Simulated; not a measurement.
Input file:

```
crystal:
  lattice:
    - [3.7067585134, 0.0, 0.0]
    - [0.0, 3.7067585134, 0.0]
    - [0.0, 0.0, 3.7067585134]
  atoms:
    - { symbol: Mg, position: [0.0, 0.0, 0.0] }
    - { symbol: Tl, position: [0.5, 0.5, 0.5] }
basis:
  ecutwfc: 500
kpoints:
  mp_grid: { grid: [12, 12, 12] }
hamiltonian:
  xc: r2scan
scf:
  occupations: { method: gaussian, width: 0.1 }
output:
  forces: true
  stress: true
  eigenvalues: true
  write_density: true
  write_potential: true
  elf: true
  volumetric_format: npy
```

Launched as:

```sh
dft run input.yaml --threads 1 --pin off --max-ram 2560MiB --backend cpu --events-out ev --progress --plain --runs-dir out
```

Below, planes, directions and counts refer to the conventional cell (a = 3.71 Å, b = 3.71 Å, c = 3.71 Å, α = 90.00°, β = 90.00°, γ = 90.00°).

Space group Pm-3m; changed on purpose from its base cell (volume × 1.06); computed without spin polarisation.

All numbers below come from DFT r2SCAN, scalar-relativistic, plane waves, PAW.

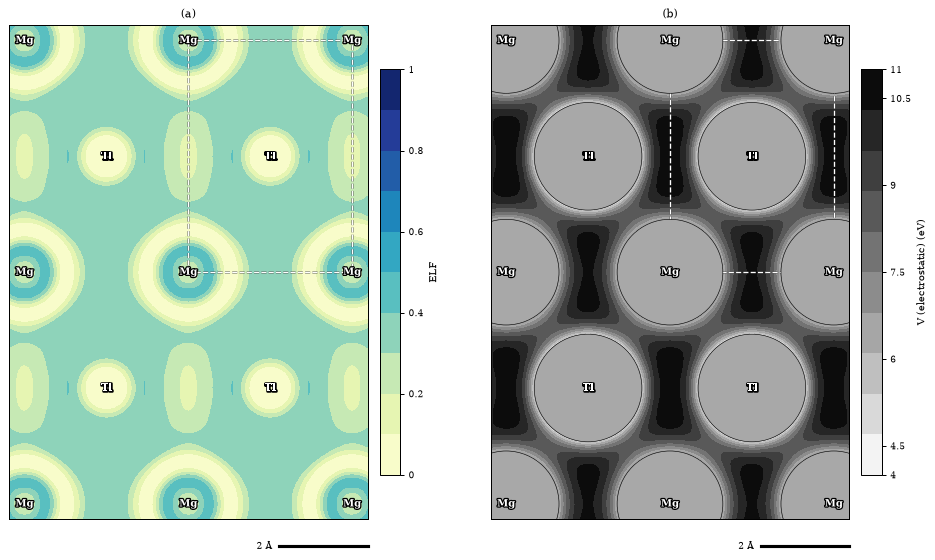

MgTl. (a) ELF; (b) electrostatic potential (local pseudopotential plus Hartree) felt by an electron on the (011̄) plane of the conventional cell. Grey discs cover the atomic cores in the potential map.

Core electrons are frozen (PAW), and the valence fields are smoothed inside the atomic spheres.

What do the fields say about this system?

Atoms in the plane: Mg and Tl. Mg–Tl (3.21 Å): the ELF is about 0.40 at the midpoint. Outside the cores the potential energy rises away from the atoms and is highest about 1.9 Å from the nearest atoms; its zero is arbitrary.

Timing: the r2SCAN single point behind this (2 atoms in its input) needed 20 s (wall time) on one thread of Arm Neoverse N1, with a peak memory of 0.46 GiB. The host was shared, and the program was a development build.
